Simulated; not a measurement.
# Single-point calculation, with input and output: TiCo3 (part 2 of 2)

The same run, continued: TiCo3 (Pm-3m, 4 atoms in the cell); DFT r2SCAN, scalar-relativistic, plane waves, PAW, spin-polarised; cutoff 500 eV, 12×12×12 k-mesh, Gaussian smearing of 0.1 eV, collinear spins. The structure derives from an entry of the Crystallography Open Database.

Geometry of the input (Å; fractional positions):
```
3.6140  0.0000  0.0000
0.0000  3.6140  0.0000
0.0000  0.0000  3.6140
Ti 0.0000  0.0000  0.0000
Co 0.0000  0.5000  0.5000
Co 0.5000  0.0000  0.5000
Co 0.5000  0.5000  0.0000
```

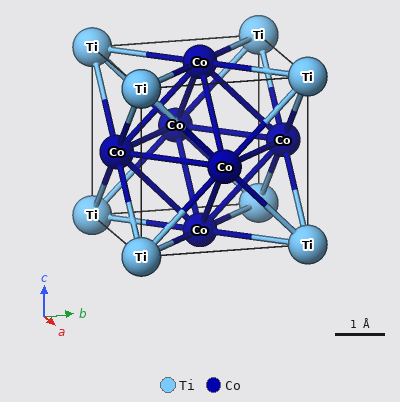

The structure as given in the input (ball-and-stick view of the cell of the calculation, seen slightly off an axis). An atom can appear more than once, as a periodic image.

What the program printed, continued:
```
SCF iter   1: F=—  HF=-17898.096335 eV  |F-HF|=—  |Δ(HF+E_count)|=         —  Δρ=6.46e-2 (↑3.91e-2 ↓6.46e-2)  dr2=3.17e0  dr2_τ=2.78e-2  dr2_m=1.09e-1  M=3.103 μB ∫|m|=4.810 μB  β_m=1.00  ethr=3.10e-3  ⟨swp⟩=5.4  Hψ=21246  notcnv=0
Mixer restart at iter 1: flushing history
preconditioner: auto → Kerker (q_TF=auto, 2.863 Å⁻¹)  [metal: Δε(μ)=0.006 eV  Ē_g=6.141 eV  σ=0.100 eV  W_gap=0.03  n_scr=18 (ndim 8)  ℏωp=30.1 eV  f_vac=0.000  D(μ)=3.93/eV (n_scr^D=32)]
spin=Collinear: Kerker preconditioning applied to the charge; magnetization (m = ρ↑ − ρ↓) channel mixes plain (no charge-response kernel on spin).
SCF iter   2: F=—  HF=-17897.366647 eV  |F-HF|=—  |Δ(HF+E_count)|=   7.30e-1  Δρ=2.46e-2 (↑2.03e-2 ↓2.46e-2)  dr2=8.96e-1  dr2_τ=1.90e-2  dr2_m=2.46e-2  M=2.956 μB ∫|m|=5.050 μB  β_m=1.00  ethr=3.10e-3  ⟨swp⟩=2.6  Hψ=11990  notcnv=0  defer=264  κ⁻¹=1.0e0(r=1)
SCF iter   3: F=—  HF=-17898.234855 eV  |F-HF|=—  |Δ(HF+E_count)|=   8.68e-1  Δρ=1.71e-2 (↑1.67e-2 ↓1.71e-2)  dr2=5.87e-1  dr2_τ=1.57e-3  dr2_m=2.20e-3  M=2.875 μB ∫|m|=5.147 μB  β_m=1.00  ethr=1.42e-3  ⟨swp⟩=2.1  Hψ=8508  notcnv=0  defer=267  κ⁻¹=3.6e-2(r=2)
SCF iter   4: F=—  HF=-17899.406776 eV  |F-HF|=—  |Δ(HF+E_count)|=    1.17e0  Δρ=1.01e-2 (↑1.01e-2 ↓8.20e-3)  dr2=1.96e-1  dr2_τ=4.00e-4  dr2_m=1.26e-3  M=2.853 μB ∫|m|=5.204 μB  β_m=1.00  ethr=9.32e-4  ⟨swp⟩=3.0  Hψ=12271  notcnv=0  defer=272  κ⁻¹=1.6e-2(r=3)
SCF iter   5: F=—  HF=-17899.671761 eV  |F-HF|=—  |Δ(HF+E_count)|=         —  Δρ=5.67e-3 (↑5.67e-3 ↓5.45e-3)  dr2=4.86e-2  dr2_τ=8.00e-4  dr2_m=6.82e-4  M=2.845 μB ∫|m|=5.236 μB  β_m=1.00  ethr=3.10e-4  ⟨swp⟩=2.2  Hψ=11656  notcnv=0  defer=278
Mixer restart at iter 5: flushing history
SCF iter   6: F=—  HF=-17899.673027 eV  |F-HF|=—  |Δ(HF+E_count)|=   1.27e-3  Δρ=4.54e-3 (↑4.54e-3 ↓4.41e-3)  dr2=2.96e-2  dr2_τ=3.51e-4  dr2_m=3.61e-4  M=2.845 μB ∫|m|=5.269 μB  β_m=1.00  ethr=7.71e-5  ⟨swp⟩=2.0  Hψ=8376  notcnv=0  defer=278  κ⁻¹=1.0e0(r=1)
SCF iter   7: F=—  HF=-17899.684143 eV  |F-HF|=—  |Δ(HF+E_count)|=   1.11e-2  Δρ=2.27e-3 (↑2.27e-3 ↓2.19e-3)  dr2=5.50e-3  dr2_τ=4.69e-5  dr2_m=2.24e-5  M=2.845 μB ∫|m|=5.355 μB  β_m=1.00  ethr=4.69e-5  ⟨swp⟩=2.0  Hψ=11756  notcnv=0  defer=278  κ⁻¹=1.0e-2(r=2)
SCF iter   8: F=—  HF=-17899.685439 eV  |F-HF|=—  |Δ(HF+E_count)|=   1.30e-3  Δρ=2.22e-3 (↑1.87e-3 ↓2.22e-3)  dr2=3.91e-3  dr2_τ=7.25e-5  dr2_m=2.03e-5  M=2.845 μB ∫|m|=5.347 μB  β_m=1.00  ethr=8.73e-6  ⟨swp⟩=1.0  Hψ=6944  notcnv=0  defer=278  κ⁻¹=1.5e-3(r=3)
SCF iter   9: F=—  HF=-17899.690212 eV  |F-HF|=—  |Δ(HF+E_count)|=   4.77e-3  Δρ=8.06e-4 (↑6.87e-4 ↓8.06e-4)  dr2=4.37e-4  dr2_τ=8.01e-6  dr2_m=1.40e-5  M=2.846 μB ∫|m|=5.356 μB  β_m=1.00  ethr=6.21e-6  ⟨swp⟩=2.0  Hψ=13307  notcnv=0  defer=278  κ⁻¹=7.1e-4(r=4)
SCF iter  10: F=—  HF=-17899.690397 eV  |F-HF|=—  |Δ(HF+E_count)|=   1.85e-4  Δρ=6.48e-4 (↑6.12e-4 ↓6.48e-4)  dr2=2.57e-4  dr2_τ=3.13e-6  dr2_m=2.91e-6  M=2.847 μB ∫|m|=5.363 μB  β_m=1.00  ethr=6.94e-7  ⟨swp⟩=2.0  Hψ=12194  notcnv=0  defer=278  κ⁻¹=3.8e-4(r=5)
SCF iter  11: F=—  HF=-17899.691017 eV  |F-HF|=—  |Δ(HF+E_count)|=   6.20e-4  Δρ=4.01e-4 (↑2.59e-4 ↓4.01e-4)  dr2=7.06e-5  dr2_τ=9.73e-7  dr2_m=2.74e-6  M=2.847 μB ∫|m|=5.362 μB  β_m=1.00  ethr=4.08e-7  ⟨swp⟩=2.0  Hψ=12212  notcnv=0  defer=278  κ⁻¹=8.5e-5(r=6)
SCF iter  12: F=—  HF=-17899.691152 eV  |F-HF|=—  |Δ(HF+E_count)|=   1.35e-4  Δρ=2.25e-4 (↑1.73e-4 ↓2.25e-4)  dr2=1.75e-5  dr2_τ=3.08e-7  dr2_m=7.87e-7  M=2.847 μB ∫|m|=5.360 μB  β_m=1.00  ethr=1.12e-7  ⟨swp⟩=2.0  Hψ=12204  notcnv=0  defer=278  κ⁻¹=2.8e-5(r=7)
SCF iter  13: F=—  HF=-17899.691239 eV  |F-HF|=—  |Δ(HF+E_count)|=   8.69e-5  Δρ=1.50e-4 (↑9.04e-5 ↓1.50e-4)  dr2=5.85e-6  dr2_τ=1.44e-7  dr2_m=8.39e-7  M=2.847 μB ∫|m|=5.359 μB  β_m=1.00  ethr=2.77e-8  ⟨swp⟩=2.0  Hψ=11129  notcnv=0  defer=278  κ⁻¹=7.0e-6(r=8)
SCF iter  14: F=—  HF=-17899.691273 eV  |F-HF|=—  |Δ(HF+E_count)|=   3.46e-5  Δρ=9.69e-5 (↑9.69e-5 ↓8.42e-5)  dr2=6.54e-6  dr2_τ=4.30e-8  dr2_m=2.31e-7  M=2.847 μB ∫|m|=5.360 μB  β_m=1.00  ethr=9.29e-9  ⟨swp⟩=2.1  Hψ=12054  notcnv=0  defer=278  κ⁻¹=1.9e-6(r=8)
SCF iter  15: F=—  HF=-17899.691281 eV  |F-HF|=—  |Δ(HF+E_count)|=   7.63e-6  Δρ=6.35e-5 (↑4.96e-5 ↓6.35e-5)  dr2=1.36e-6  dr2_τ=2.74e-8  dr2_m=9.13e-8  M=2.847 μB ∫|m|=5.360 μB  β_m=1.00  ethr=9.29e-9  ⟨swp⟩=2.1  Hψ=9450  notcnv=0  defer=278  κ⁻¹=3.1e-5(r=8)
SCF iter  16: F=—  HF=-17899.691291 eV  |F-HF|=—  |Δ(HF+E_count)|=   1.01e-5  Δρ=2.45e-5 (↑1.75e-5 ↓2.45e-5)  dr2=1.99e-7  dr2_τ=4.26e-9  dr2_m=1.03e-8  M=2.847 μB ∫|m|=5.360 μB  β_m=1.00  ethr=2.16e-9  ⟨swp⟩=2.3  Hψ=12317  notcnv=0  defer=278  κ⁻¹=1.1e-5(r=8)
SCF iter  17: F=—  HF=-17899.691291 eV  |F-HF|=—  |Δ(HF+E_count)|=   3.98e-7  Δρ=1.94e-5 (↑1.37e-5 ↓1.94e-5)  dr2=1.57e-7  dr2_τ=3.26e-9  dr2_m=5.27e-9  M=2.847 μB ∫|m|=5.360 μB  β_m=1.00  ethr=3.17e-10  ⟨swp⟩=2.1  Hψ=10672  notcnv=0  defer=278  κ⁻¹=1.2e-5(r=8)
SCF iter  18: F=—  HF=-17899.691292 eV  |F-HF|=—  |Δ(HF+E_count)|=   8.87e-7  Δρ=8.20e-6 (↑6.27e-6 ↓8.20e-6)  dr2=2.62e-8  dr2_τ=9.15e-10  dr2_m=3.62e-9  M=2.847 μB ∫|m|=5.360 μB  β_m=1.00  ethr=2.49e-10  ⟨swp⟩=2.2  Hψ=12273  notcnv=0  defer=278  κ⁻¹=6.4e-6(r=8)
SCF iter  19: F=—  HF=-17899.691292 eV  |F-HF|=—  |Δ(HF+E_count)|=   9.30e-8  Δρ=4.70e-6 (↑3.75e-6 ↓4.70e-6)  dr2=1.95e-8  dr2_τ=6.66e-10  dr2_m=1.10e-9  M=2.847 μB ∫|m|=5.360 μB  β_m=1.00  ethr=4.16e-11  ⟨swp⟩=2.4  Hψ=12408  notcnv=0  defer=278  κ⁻¹=2.8e-5(r=8)
SCF iter  20: F=-17899.691292 eV  HF=-17899.691292 eV  |F-HF|=2.50e-8  |Δ(HF+E_count)|=   4.57e-8  Δρ=4.38e-6 (↑3.21e-6 ↓4.38e-6)  dr2=3.07e-8  dr2_τ=2.12e-10  dr2_m=2.68e-10  M=2.847 μB ∫|m|=5.360 μB  ethr=3.10e-11  ⟨swp⟩=11.0  Hψ=42747  notcnv=0
SCF 1 converged in 20 iterations: F = -17899.691292 eV  dr2 = 3.07e-8
  greatest PAW one-centre occupation: 1.003 electrons in one spin orbital (limit 2), on the Co atom at site 3 (counted from 0), in its partial waves of l = 1
this state was not tested for a lower state beside it, because the mixer in use, unlike msr1, does not test its closes by its own steps (another_mixer; see scf.mixing.algorithm and scf.lower_state_search)
SCF converged after 20 iterations
Magnetization: 2.8472 μB (32.9236 up, 30.0764 down)
Absolute magnetization: 5.3627 μB (∫|ρ↑−ρ↓|, with the PAW one-centre terms)
Spin contamination: 0.5086 ħ² per cell (⟨S²⟩ above its minimum at these occupations)
Per-site moments (μB) at R_I (Å): [(-0.6761022659483692, 1.0541371117233753), (1.349926111904088, 1.0541371117233753), (1.349926111904089, 1.0541371117233753), (1.3499261119040888, 1.0541371117233753)]
Free energy (F): -17899.691292 eV
Harris-Foulkes:  -17899.691292 eV  (|F-HF|=2.50e-8)
Internal energy: -17899.674400 eV  (E = F + TS)
E sigma→0 (E₀):  -17899.682846 eV
Entropy (-TS):   -0.016893 eV (-4.223 meV/atom)
Fermi energy:    17.949886 eV
--- Per-component energies (eV) ---
  E_band       = -961.303447
  E_kinetic    = 1641.717738
  E_local      = -9640.307200  (includes V_loc(G=0)·N_el)
  E_nonlocal   = 1374.022256
  E_hartree    = 4070.238632
  E_xc         = -567.697203
  E_vxc        = -825.707874  (∫ρ·V_xc dr)
  E_paw        = -5629.096224  (= ΣΔE_a)
  E_vpaw       = -1705.172037  (= ΣTr[D̂ρ^β])
  E_aug_tail   = 0.000199  (compensation charges beyond the density's cutoff)
  E_vtau       = 53.674761  (kinetic-family band-sum trace: ∫τ·v_τ [+ j·A + Jᵃ·Aᵃ] dr)
  E_ewald      = -9147.413523
  E_core_change = -1.139076  (= ΣΔE_core)
  E_smearing   = -0.016893  (= −TS)
  E_closure    = 0.000000  (closes the sum)
  Σ components = -17899.691292   (vs F -17899.691292, Δ=0.00e0)
--- Forces (eV/Å), atoms counted from 1 ---
  atom   1  Ti     0.00000000     0.00000000    -0.00000000
  atom   2  Co     0.00000000    -0.00000000    -0.00000000
  atom   3  Co     0.00000000    -0.00000000    -0.00000000
  atom   4  Co     0.00000000     0.00000000     0.00000000
  max |Σ_I F_I| component: 1.48e-28 eV/Å
--- Stress (GPa, compression-positive) ---
       -4.272537      -0.000000      -0.000000
       -0.000000      -4.272537       0.000000
       -0.000000       0.000000      -4.272537
  P = ⅓ Tr σ = -4.2725 GPa (-42.725 kbar)
--- Band table (eV; the first three rows and the last of 168) ---
  k-point 0 ↑: bands = ["-81.8348", "-81.7979", "-81.7979", "-43.7322", "-43.7322", "-43.7322", "-43.5854", "-43.5854", "-43.5854", "-43.5559", "-43.5559", "-43.5559", "-40.8622", "-16.0628", "-16.0628", "-16.0628", "9.2836", "12.6594", "12.6594", "12.7950", "13.4836", "13.4836", "13.4836", "15.5186", "15.5186", "15.5186", "16.0811", "16.0811", "16.5213", "17.1322", "17.1322", "17.1322", "19.7815", "19.7815", "20.7633", "20.7633", "20.7633", "21.1894", "21.1894", "21.1894", "28.7596"]
  k-point 1 ↑: bands = ["-81.8343", "-81.7984", "-81.7979", "-43.7308", "-43.7308", "-43.7299", "-43.5859", "-43.5859", "-43.5856", "-43.5589", "-43.5569", "-43.5569", "-40.8615", "-16.0668", "-16.0629", "-16.0629", "9.3779", "12.6926", "12.7152", "12.8315", "13.5120", "13.5197", "13.5197", "15.4868", "15.5382", "15.5382", "16.0480", "16.0852", "16.4897", "17.0089", "17.0089", "17.1323", "19.4483", "19.7462", "20.3761", "20.3761", "20.7188", "21.1821", "21.7072", "21.7072", "28.7703"]
  k-point 2 ↑: bands = ["-81.8326", "-81.8001", "-81.7979", "-43.7268", "-43.7268", "-43.7231", "-43.5873", "-43.5873", "-43.5859", "-43.5677", "-43.5594", "-43.5594", "-40.8594", "-16.0777", "-16.0633", "-16.0633", "9.6566", "12.7730", "12.8763", "12.9410", "13.5949", "13.6277", "13.6277", "15.3945", "15.5907", "15.5907", "15.9525", "16.0942", "16.3967", "16.6879", "16.6879", "17.1326", "18.5853", "19.6479", "19.9236", "19.9236", "20.6492", "21.1622", "22.5229", "22.5229", "28.6678"]
  k-point 83 ↓: bands = ["-79.6365", "-79.6365", "-79.6365", "-41.6835", "-41.5971", "-41.5884", "-41.5884", "-41.5884", "-41.4271", "-41.4271", "-41.4271", "-41.3638", "-41.3638", "-16.9444", "-16.9444", "-16.9444", "13.1656", "13.1656", "13.1656", "13.9103", "16.7293", "16.7293", "16.8521", "16.8521", "16.8521", "17.0229", "17.0921", "17.0921", "17.0921", "17.6394", "17.6394", "17.6394", "19.0584", "19.0584", "19.0584", "20.0834", "20.0834", "20.0834", "20.5613", "20.5613", "25.8709"]
--- Löwdin populations: 4 sites ---
  site symbol       q [e]    m [muB]
     0     Ti     11.8782    -0.9473
     1     Co     16.7652     1.3562
     2     Co     16.7652     1.3562
     3     Co     16.7652     1.3562
  spilling = 0.013114 (of n_electrons = 63.000000)
```

Key numbers:

| quantity | value |
| --- | --- |
| outcome | converged |
| space group (tolerance 0.01 Å) | Pm-3m (221) |
| electrons treated | 63 |
| free energy | −17899.6913 eV |
| Fermi energy | 17.950 eV |
| gap on the k-point mesh | none (metallic) |
| net moment of the cell | 2.85 μB |
| integrated absolute moment | 5.36 μB |
| pressure | −4.27 GPa |
| largest force (length of the vector) | under 0.001 eV/Å |
| hardware | 1 thread of Intel Xeon @ 2.50GHz (Skylake/Cascade Lake), 189 GiB of memory available, shared host |
| wall time | 2.9 min |
| peak memory | 0.73 GiB |

The electronic state found may not be the lowest one. The program warns: no lower state was ruled out.
